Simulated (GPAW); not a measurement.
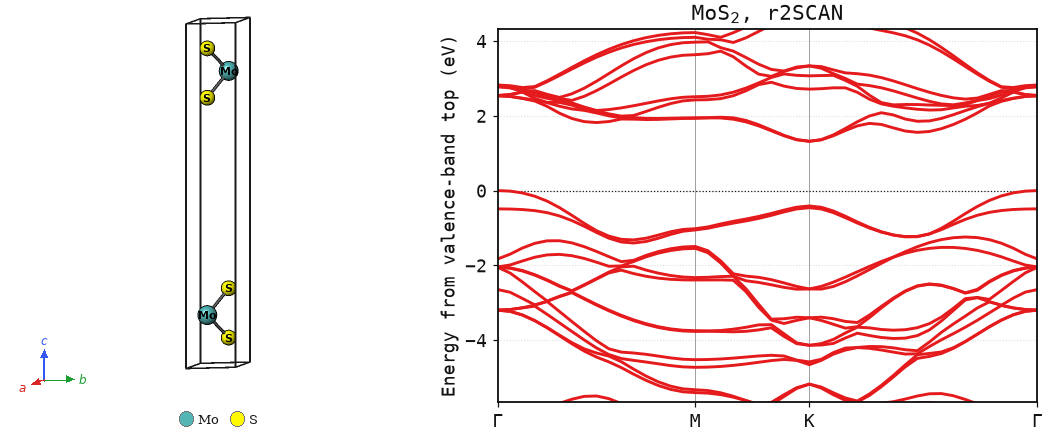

Band structure, beside the structure. Energies are counted from the top of the valence band.

System: a slab of MoS$_{2}$, 6 atoms in the cell.

```cif
data_structure
_symmetry_space_group_name_H-M 'P 1'
_symmetry_Int_Tables_number 1
_cell_length_a 3.1845
_cell_length_b 3.1845
_cell_length_c 21.6705
_cell_angle_alpha 90.000
_cell_angle_beta 90.000
_cell_angle_gamma 120.000
_cell_volume 190.32
loop_
_atom_site_label
_atom_site_type_symbol
_atom_site_fract_x
_atom_site_fract_y
_atom_site_fract_z
_atom_site_occupancy
Mo1 Mo 0.33333 0.66667 0.85116 1
Mo2 Mo 0.66667 0.33333 0.14884 1
S1 S 0.66667 0.33333 0.77963 1
S2 S 0.33333 0.66667 0.07725 1
S3 S 0.66667 0.33333 0.92275 1
S4 S 0.33333 0.66667 0.22037 1
```

Computed with GPAW 26.7.0: r2SCAN, GPAW PAW data sets (gpaw-data 1.2.1), no spin polarisation, no spin-orbit coupling, 6×6×1 k mesh, 600 eV cutoff.

Q: Metal, semiconductor or insulator, and what is the gap?

A: The bands leave a gap. The gap along this path is 1.32 eV and indirect, from the valence-band top at Γ to the conduction-band bottom at K; the smallest direct gap is 1.73 eV, at K.

Q: How many bands meet at the valence-band top?

A: The top valence level at Γ is a single band, not degenerate (spin aside).

The PAW data sets were made with another functional. Spin-orbit coupling is left out, which matters for Mo. The spacing between the layers, which shifts such gaps, was taken as given. LDA, GGA and most meta-GGA functionals understate gaps.

Cost: the r2SCAN band structure behind this (6 atoms in its input) took 31 min on one thread of Arm Neoverse V1. The host was shared with other jobs, which can slow a run.
